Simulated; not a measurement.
System: W, space group Pbcm (No. 57).

Starting cell:
```cif
data_structure
_symmetry_space_group_name_H-M 'P 1'
_symmetry_Int_Tables_number 1
_cell_length_a 2.8097
_cell_length_b 4.8639
_cell_length_c 4.9237
_cell_angle_alpha 90.000
_cell_angle_beta 90.000
_cell_angle_gamma 90.000
_cell_volume 67.29
loop_
_atom_site_label
_atom_site_type_symbol
_atom_site_fract_x
_atom_site_fract_y
_atom_site_fract_z
_atom_site_occupancy
W1 W 0.79317 0.93684 0.75000 1
W2 W 0.20683 0.43684 0.75000 1
W3 W 0.20683 0.06316 0.25000 1
W4 W 0.79317 0.56316 0.25000 1
```

Method: plane-wave DFT, no spin polarisation; energies at scaled volumes of the given cell, shape and fractions fixed, counted from the fit's minimum, third-order Birch-Murnaghan fit. Level: PBE.

```tsv
setting	value
k mesh	9×6×6
occupations	Fermi–Dirac
smearing width	0.05 eV
potentials	built-in PAW
wave cutoff	420 eV
density cutoff	1680 eV
```

Predict the energy and pressure against volume. The volume takes the values 15.81, 16.15, 16.49, 16.82, 17.16, 17.49, 17.83 Å³/atom.

A third-order Birch–Murnaghan fit gives V0 = 16.65 Å³/atom, B0 = 279 GPa and B′ = 4.2. The energy is 40.46 meV/atom at volume 15.81 Å³/atom and 64.48 meV/atom at 17.83 Å³/atom; the lowest computed point is at volume 16.82 Å³/atom (1.45 meV/atom), and no other minimum shows. The pressure falls from 16.11 GPa at volume 15.81 Å³/atom to −16.54 GPa at 17.83 Å³/atom, and changes sign near 16.66 Å³/atom.

```
volume (Å³/atom)  energy (meV/atom)  pressure (GPa)
           15.81              40.46           16.11
           16.15              14.05            9.16
           16.49               1.50            2.90
           16.82               1.45           -2.75
           17.16              12.66           -7.84
           17.49              34.01          -12.42
           17.83              64.48          -16.54
```

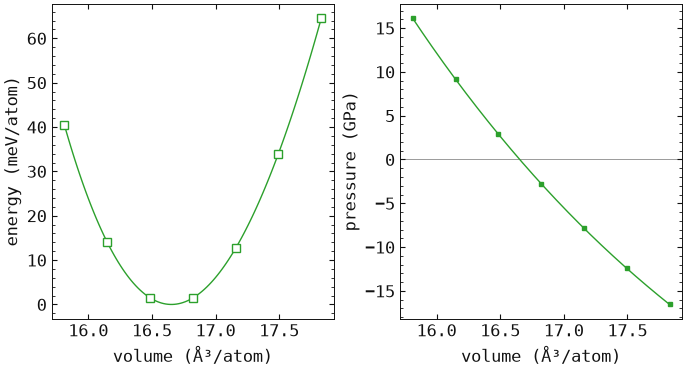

Note: the atomic fractions, and in a volume scan the shape, are frozen while scaling, which makes layered, chain and framework solids too stiff.

Run time: the PBE equation of state behind this (4 atoms in its input) took 47 s of wall time on 2 threads of Intel Xeon at 2.5 GHz (Skylake/Cascade Lake). The host was shared, and the program was a development build.
